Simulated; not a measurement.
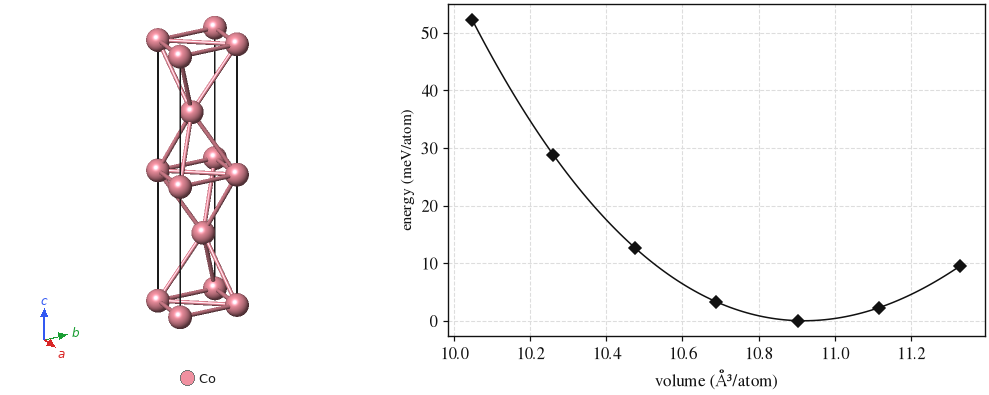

The figure shows the energy against volume for Co, space group P6_3/mmc (No. 194). The conventional cell is drawn beside the plot.

The given structure:
```
CELL_PARAMETERS angstrom
2.47056 0.00000 0.00000
-1.23528 2.13957 0.00000
0.00000 0.00000 8.08823
ATOMIC_POSITIONS crystal
Co 0.66667 0.33333 0.75000
Co 0.00000 0.00000 0.50000
Co 0.33333 0.66667 0.25000
Co 0.00000 0.00000 0.00000
```

Computed with an electronic-structure code: plane-wave DFT, collinear spins; energies at scaled volumes of the given cell, shape and fractions fixed, counted from the fit's minimum, third-order Birch-Murnaghan fit. Level: PBE, collinear spin.

- k mesh: 12×12×4
- occupations: Fermi–Dirac
- smearing width: 0.05 eV
- potentials: built-in PAW
- wave cutoff: 420 eV
- density cutoff: 1680 eV

This calculation gives: equilibrium volume 10.92 Å³/atom and bulk modulus 210 GPa.

Now the level changes from PBE to PBE with D3(BJ). What happens?

The equilibrium volume falls from 10.92 to 10.60 Å³/atom (−2.9 %) and the bulk modulus rises from 210 to 223 GPa (+6.2 %).

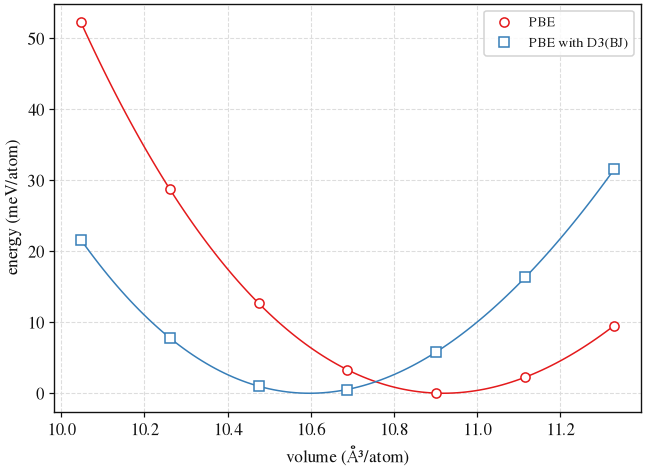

The two results together.

For both, limits of the calculation: the atomic fractions, and in a volume scan the shape, are frozen while scaling, which makes layered, chain and framework solids too stiff.

V0 and the bulk modulus come from third-order Birch–Murnaghan fits.

Wall time of the runs with 4 atoms in the input: PBE+D3(BJ) single point (7 runs), 12 to 15 s each; PBE single point (7 runs), 36 to 43 s each; PBE+D3(BJ) equation of state, 90 s; PBE equation of state, 4.5 min. They ran on 2 threads of Arm Neoverse V1 or Intel Xeon at 2.5 GHz (Skylake/Cascade Lake). The times give a sense of scale, and aren't a controlled comparison. The hosts were shared, so the times are rough. The program was a development build.
